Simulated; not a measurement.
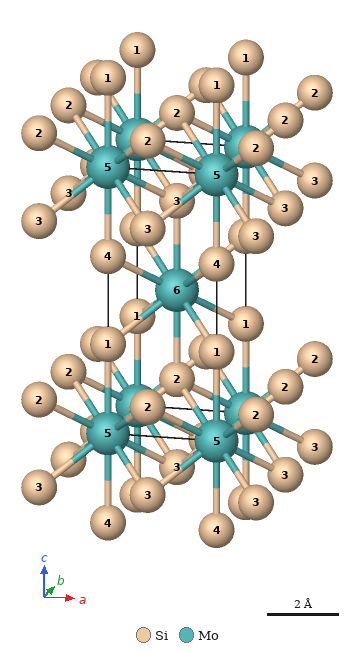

Reference structure: solid Si$_{2}$Mo (set up in I4/mmm). Style: ball-and-stick. Shown: the cell of the calculation, slightly off an axis.

Level of theory: DFT PBEsol, scalar-relativistic, plane waves, PAW. Settings: plane-wave cutoff 420 eV; k-point mesh 12 × 12 × 6; occupations gaussian; smearing width 0.1 eV; no spin polarisation.

The variant: Uniaxial strain along a, −3.0 %, is applied. The b and c axes and the atoms are relaxed.

> What does the calculation give for the changed structure?

Cell: a 3.190 → 3.094 Å (−3.0 %), b 3.190 → 3.218 Å (+0.9 %), c 7.821 → 7.855 Å (+0.4 %). Volume −1.7 %. No atom moves by more than 0.005 Å relative to the cell. Among the bonded contacts that change: Mo–Si 2.599 → 2.581 Å, Mo–Si 2.621 → 2.631 Å. The space group (tolerance 0.01 Å) goes from I4/mmm (No. 139) to Immm (No. 71). It costs 14.4 meV per atom. The pressure goes from 0.0 to 3.9 GPa. The principal stresses (compression positive) are 11.6 GPa along a and none across it. Both are metals.

The changed structure in the same view:

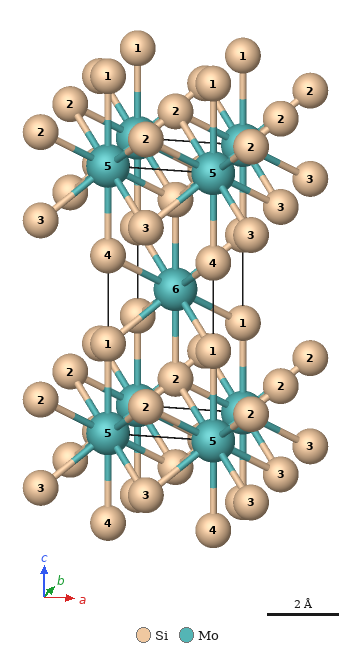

Wall-clock times with 6 atoms in the input, where recorded: PBEsol single point, 11 s; PBEsol cell relaxation, 83 s. They ran on one thread of Intel Xeon Platinum 8375C (Ice Lake). This isn't a like-for-like benchmark. The hosts were shared, so the times are rough. The program was a development build.
